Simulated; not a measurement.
# Fermi surface of GaPt₃ in space group Pm-3m

```
CELL_PARAMETERS angstrom
3.90988 0.00000 0.00000
0.00000 3.90988 0.00000
0.00000 0.00000 3.90988
ATOMIC_POSITIONS crystal
Ga 0.00000 0.00000 0.00000
Pt 0.00000 0.50000 0.50000
Pt 0.50000 0.50000 0.00000
Pt 0.50000 0.00000 0.50000
```

The calculation used an electronic-structure code, DFT PBE, spin-orbit coupling, plane waves, PAW; levels and slopes on a dense k mesh at the converged density. Non-magnetic. With an inversion centre and no moment every band is doubly degenerate; a pair is shown and named once. Mesh 26×26×26, interpolated with the band slopes. Cell and positions as given, without relaxation (residual pressure 6 GPa). The cell comes from a database of computed structures, not from a measurement.

Part 1: The sheets

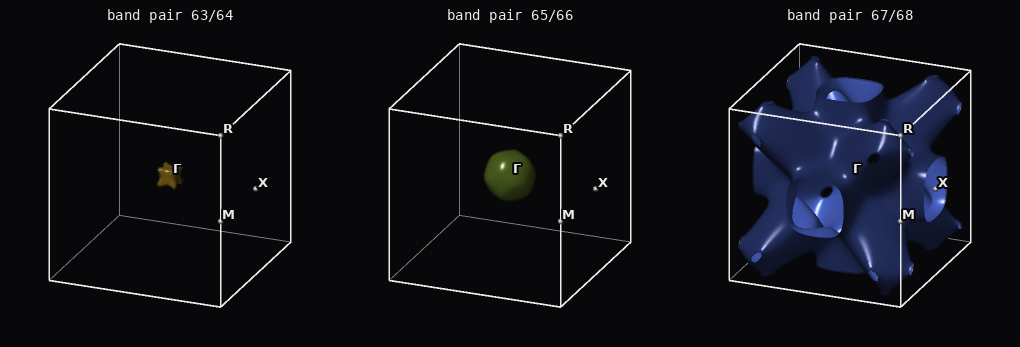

Computed Fermi surface of this crystal. Each panel holds one band. The brighter face of a sheet looks towards empty states.

Q: Summarise the topology of this Fermi surface.

A: Three doubly degenerate bands cross the Fermi level; this is a three-dimensional metal.

Band pair 63/64: one hole pocket centred at Γ (0.11 % of the zone).
Band pair 65/66: one hole pocket centred at Γ (1.2 % of the zone).
Band pair 67/68: an open network that joins neighbouring zones in all directions (the band is filled at R and M and empty at Γ and X).
The shape of the surface of band pair 63/64 changes its kind within 0.04 eV of this level, so small parts may appear, vanish, join or separate.

Q: How large are the density of states and the plasma frequency?

A: The density of states at the Fermi level is 2.7 states/eV per primitive cell. The intraband plasma frequency is 3.7 eV in all directions.

Part 2: Quantum oscillations

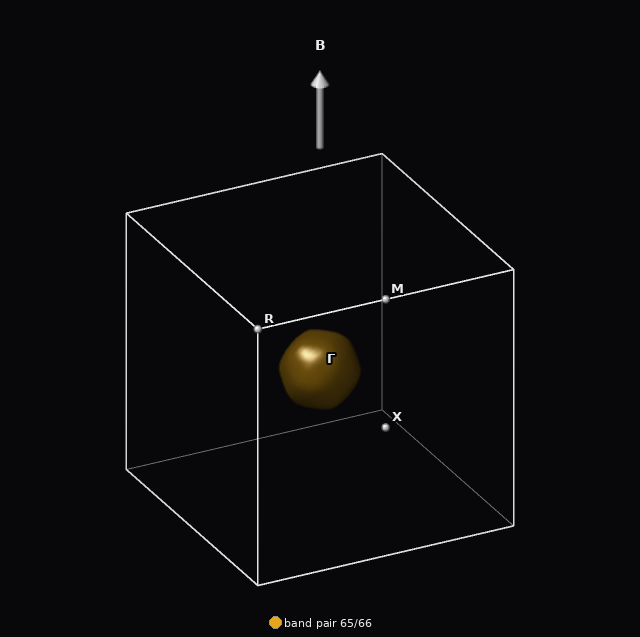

A band of this crystal with a closed pocket at the Fermi level (other bands may have more); the arrow B points along ⟨100⟩. One band is drawn. The brighter face of a sheet looks towards empty states. Conventional cell: a = 3.91 Å, b = 3.91 Å, c = 3.91 Å, α = 90.00°, β = 90.00°, γ = 90.00°.

Q: Estimate the largest cross-section normal to ⟨100⟩, and the quantum-oscillation frequency for a field along ⟨100⟩, of the pocket of band pair 65/66 at Γ.

A: The hole pocket of band pair 65/66 at Γ: about 0.16 Å⁻², so F = ħA/2πe ≈ 1.7 kT; it holds 0.023 holes per cell.

Part 3: Speeds

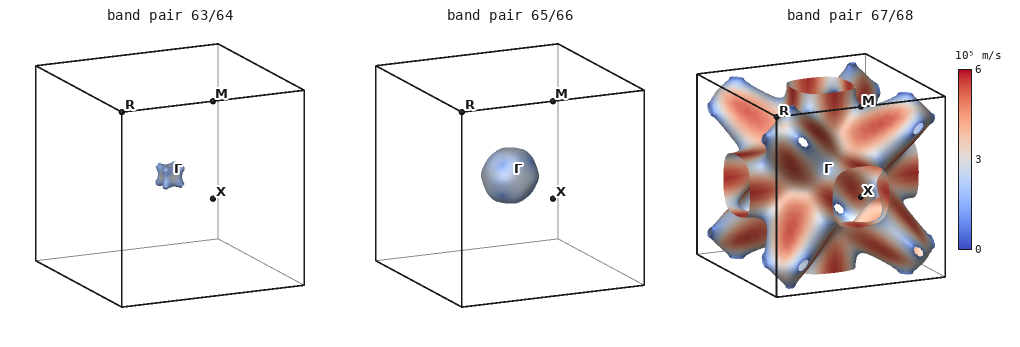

Fermi surface of this crystal, coloured by the Fermi speed.

Q: Give the range and mean of the Fermi speed for each band.

A: Band pair 63/64: 1.7 to 2.2 × 10⁵ m/s over most of the sheet. Band pair 65/66: 1.9 to 2.7 × 10⁵ m/s over most of the sheet, 2.3 × 10⁵ m/s on average over states. Band pair 67/68: 1.9 to 5.5 × 10⁵ m/s over most of the sheet, 3.4 × 10⁵ m/s on average over states.

Q: Which of these bands adds most to the density of states at the Fermi level?

A: Band pair 67/68, with 2.4 of 2.7 states/eV per cell.

Part 4: Cuts and bands

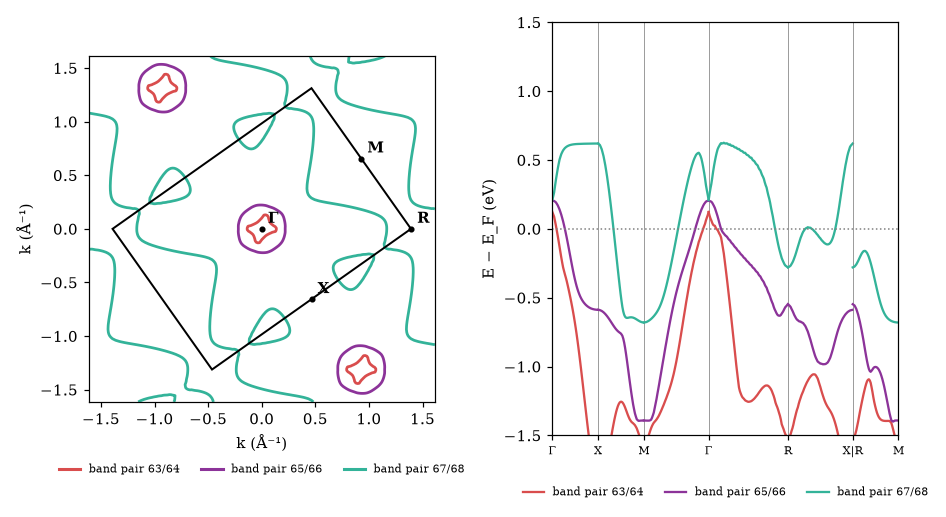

This crystal: cut through the Fermi surface in the plane through Γ, R and M, and the bands that cross the Fermi level.

Q: For each band, read its level at the labelled points (eV from the Fermi level).

A:
| band | Γ | R | M | X |
| --- | --- | --- | --- | --- |
| band pair 63/64 | +0.12 | below | below | below |
| band pair 65/66 | +0.20 | −0.55 | −1.39 | −0.59 |
| band pair 67/68 | +0.21 | −0.28 | −0.68 | +0.62 |

Negative values are filled states; "above" and "below" lie outside the plotted window.

Part 5: Weight on the atoms

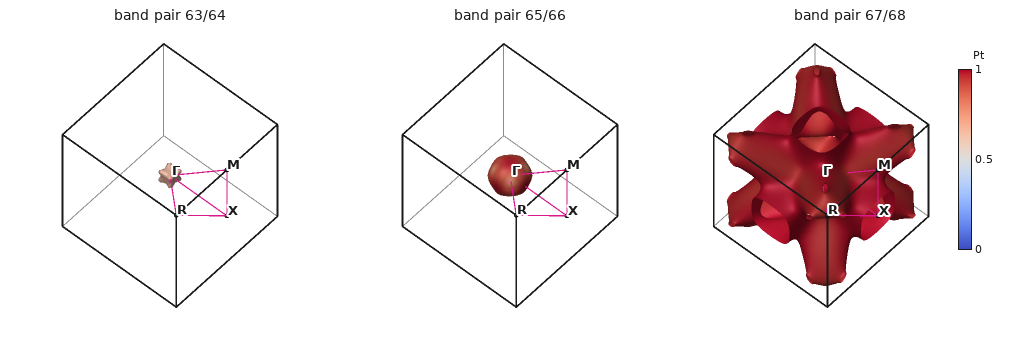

Fermi surface of this crystal, coloured by the weight of the states on Pt (Voronoi cells).

Q: On which elements do the states at the Fermi level lie?

A: Band pair 63/64: Pt (67 %) and Ga (33 %). Band pair 65/66: Pt (89 %) and Ga (11 %). Band pair 67/68: almost wholly on Pt.

Necks and pockets thinner than about two mesh steps aren't resolved, so separate pockets may in truth be joined.

The run (self-consistency and the dense mesh) took 13 min on 1 thread of Arm Neoverse V2, on a shared host, peak memory 2.2 GiB.
